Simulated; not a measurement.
**TiAl₃: a failed or faulty run and its cure**

System: TiAl₃ (I4/mmm, 4 atoms in the cell).
Method of run A: DFT, PBE, plane waves, PAW.

The structure comes from a database or a generator, so it may or may not be a known phase. Text and figures count atoms from 1; the logs count them from 0 in places.

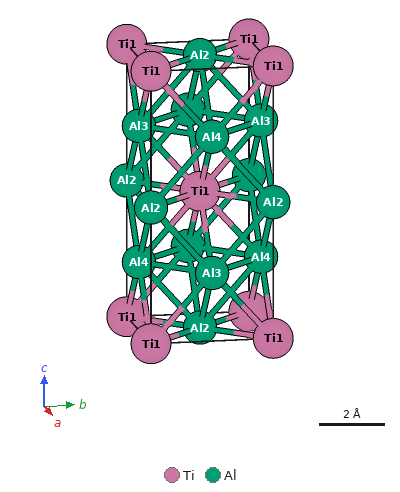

**Figure 1.** The structure as given in the input (ball-and-stick view of the cell 2 times as large as that of the calculation, set on its symmetry axes, seen slightly off an axis; atoms are numbered from 1 in the order of the input). Near neighbours in the crystal (not all of them lie inside the picture): Ti has 12 Al at 2.75 to 2.92 Å; Al has 8 Al at 2.75 to 2.92 Å and 4 Ti at 2.75 to 2.92 Å.

**The input, run A**
```yaml
crystal:
  lattice:
    - [-1.9417720925, 1.9417720925, 4.3538649295]
    - [1.9417720925, -1.9417720925, 4.3538649295]
    - [1.9417720925, 1.9417720925, -4.3538649295]
  atoms:
    - { symbol: Ti, position: [0.0, 0.0, 0.0] }
    - { symbol: Al, position: [0.5, 0.5, 0.0] }
    - { symbol: Al, position: [0.75, 0.25, 0.5] }
    - { symbol: Al, position: [0.25, 0.75, 0.5] }
basis:
  ecutwfc: 420
kpoints:
  mp_grid: { grid: [18, 18, 18] }
hamiltonian:
  xc: pbe
scf:
  occupations: { method: gaussian, width: 0.1 }
  max_iter: 80
output:
  forces: true
  eigenvalues: true
  stress: true
relax:
  adjacent_minimum: "off"
  f_tol: 0.01
  max_steps: 30
  cell: { stress_tol: 0.1, fix: [volume] }
magnetization:
  spin_polarized: many
```

Launched with:
```bash
dft run input.yaml --threads 1 --pin off --max-ram 2560MiB --backend cpu --events-out ev --progress --plain --runs-dir out
```

Hardware: 1 thread of Intel Xeon @ 2.70GHz, 189 GiB of memory available, shared host.

**Output (run A)**
```
Error: YAML parse error: error: line 30 column 19: invalid boolean (strict mode expects true/false)
  --> <input>:30:19
   |
28 |   cell: { stress_tol: 0.1, fix: [volume] }
29 | magnetization:
30 |   spin_polarized: many
   |                   ^ invalid boolean (strict mode expects true/false)
```

Diagnose this run and give a change of the input that cures it.

Answer. A setting was made wrong on purpose: a value of the wrong type (`magnetization.spin_polarized`). The program refused the input: “YAML parse error: error: line 30 column 19: invalid boolean (strict mode expects true/false) --> <input>:30:19 | 28 | cell: { stress_tol: 0.1, fix: [volume] } 29 | magnetization: 30 | spin_polarized: many | ^ invalid boolean (strict mode expects true/false)”

A run of the same system that converges differs from this input as follows (lines with − go, lines with + come):
```diff
-  max_iter: 80
-magnetization:
-  spin_polarized: many
```

**Output, shortened to warnings, some set-up lines, iterations and results (run B)**
```
Basis set: ecut = 420 eV, 1315 PW (Γ), exchange–correlation on 72×72×72 points (8 copies of the dense FFT grid, shifted against one another)
Symmetry: 16 space group operations
k-points: 480 of 5832
Initial density: superposition of atomic densities (neutral atoms: chi_scale 0, normalization atom), corrected by the library's trained network
[...]
SCF iter   1: F=—  HF=-4113.749503 eV  |F-HF|=—  |Δ(HF+E_count)|=         —  Δρ=3.59e-3  dr2=1.22e-2  ethr=1.77e-3  ⟨swp⟩=5.5  Hψ=41487  notcnv=0
SCF iter   2: F=—  HF=-4113.748058 eV  |F-HF|=—  |Δ(HF+E_count)|=   1.45e-3  Δρ=1.71e-3  dr2=2.58e-3  ethr=5.79e-5  ⟨swp⟩=1.0  Hψ=11040  notcnv=0
SCF iter   3: F=—  HF=-4113.747787 eV  |F-HF|=—  |Δ(HF+E_count)|=   2.71e-4  Δρ=3.43e-4  dr2=7.36e-5  ethr=1.23e-5  ⟨swp⟩=2.0  Hψ=8196  notcnv=0
SCF iter   4: F=—  HF=-4113.747792 eV  |F-HF|=—  |Δ(HF+E_count)|=   5.63e-6  Δρ=4.57e-5  dr2=1.60e-6  ethr=3.50e-7  ⟨swp⟩=2.2  Hψ=10085  notcnv=0
SCF iter   5: F=-4113.747792 eV  HF=-4113.747792 eV  |F-HF|=7.15e-9  |Δ(HF+E_count)|=   2.32e-7  Δρ=9.21e-6  dr2=4.19e-8  ethr=7.60e-9  ⟨swp⟩=2.1  Hψ=10183  notcnv=0
[... 7 lines ...]
SCF iter   5: F=-4113.747792 eV  HF=-4113.747792 eV  |F-HF|=0.00e0  |Δ(HF+E_count)|=    0.00e0  Δρ=2.12e-8  dr2=2.96e-13  ethr=1.00e-12  ⟨swp⟩=1.0  Hψ=7200  notcnv=0
SCF iter   6: F=-4113.747792 eV  HF=-4113.747792 eV  |F-HF|=0.00e0  |Δ(HF+E_count)|=    0.00e0  Δρ=5.60e-9  dr2=2.37e-14  ethr=1.00e-12  ⟨swp⟩=1.0  Hψ=7200  notcnv=0
SCF iter   7: F=-4113.747792 eV  HF=-4113.747792 eV  |F-HF|=1.82e-12  |Δ(HF+E_count)|=  1.82e-12  Δρ=1.56e-9  dr2=1.51e-15  ethr=1.00e-12  ⟨swp⟩=1.0  Hψ=16320  notcnv=0
SCF 2 converged in 7 iterations: F = -4113.747792 eV  dr2 = 1.51e-15
relax step   2: F+E_penalty+E_count = -4113.74779201 eV  Δ(F+E_penalty+E_count) = -1.310e-9 eV  max|allowed force component| = 1.821e-17 eV/Å  Δτ_max = 0.0000 Å  P = -2.954 …
basis re-selected at this cell: Δ(F+E_penalty+E_count) = -1.310e-9 eV, ΔP = +0.000 GPa vs the last step (what re-selecting the basis moved, of the pressure what is left beyond the Pulay correction that the steps carried, after the strain that the cell walked since its last selection, with what the …
SCF converged after 7 iterations
Free energy (F): -4113.747792 eV
Harris-Foulkes:  -4113.747792 eV  (|F-HF|=1.82e-12)
Internal energy: -4113.739051 eV  (E = F + TS)
E sigma→0 (E₀):  -4113.743422 eV
Entropy (-TS):   -0.008741 eV (-2.185 meV/atom)
Fermi energy:    9.155244 eV
--- Per-component energies (eV) ---
  E_band       = -161.580380
  E_kinetic    = 340.925652
  E_local      = -1210.923907  (includes V_loc(G=0)·N_el)
  E_nonlocal   = 39.868140
  E_hartree    = 530.239548
  E_xc         = -216.978631
  E_vxc        = -209.237272  (∫ρ·V_xc dr)
  E_paw        = -2450.333708  (= ΣΔE_a)
  E_vpaw       = -182.692214  (= ΣTr[D̂ρ^β])
  E_aug_tail   = 0.000124  (compensation charges beyond the density's cutoff)
  E_ewald      = -1146.536270
  E_smearing   = -0.008741  (= −TS)
  E_closure    = 0.000000  (closes the sum)
  Σ components = -4113.747792   (vs F -4113.747792, Δ=0.00e0)
--- Forces (eV/Å), atoms counted from 1 ---
  atom   1  Ti     0.00000000     0.00000000     0.00000000
  atom   2  Al    -0.00000000     0.00000000     0.00000000
  atom   3  Al    -0.00000000    -0.00000000     0.00000000
  atom   4  Al     0.00000000    -0.00000000     0.00000000
  max |Σ_I F_I| component: 5.20e-17 eV/Å
--- Stress (GPa, compression-positive) ---
       -3.002397       0.000000       0.000000
        0.000000      -3.002397       0.000000
       -0.000000      -0.000000      -2.856522
  P = ⅓ Tr σ = -2.9538 GPa (-29.538 kbar)
--- Relaxed structure (1 steps of the walk, 1 accepted, 1 SCFs on fresh bases) ---
  F+E_penalty+E_count = -4113.74779201 eV   max|allowed force component| = 1.821e-17 eV/Å   (the final SCF, on the basis selected at the relaxed cell)
  cell:  # Å, volume = 65.6646 Å³
    - [-1.9417720925, 1.9417720925, 4.3538649295]
    - [1.9417720925, -1.9417720925, 4.3538649295]
    - [1.9417720925, 1.9417720925, -4.3538649295]
  atoms:
    - { symbol: Ti, position: [0.0, 0.0, 0.0] }
    - { symbol: Al, position: [0.4999999999999999, 0.4999999999999999, 0.0] }
[...]
```

**The two runs side by side**

| quantity | run A | run B |
| --- | --- | --- |
| outcome | refused | converged |
| free energy per atom (eV) | – | −1028.4369 |
| gap on the mesh (eV) | – | 0.00 |
| pressure (GPa) | – | −2.95 |
| volume per atom (Å³) | – | 16.42 |
| largest force (eV/Å) | – | 0.000 |
| SCF iterations | – | 13 |
| irreducible k-points | – | 480 |
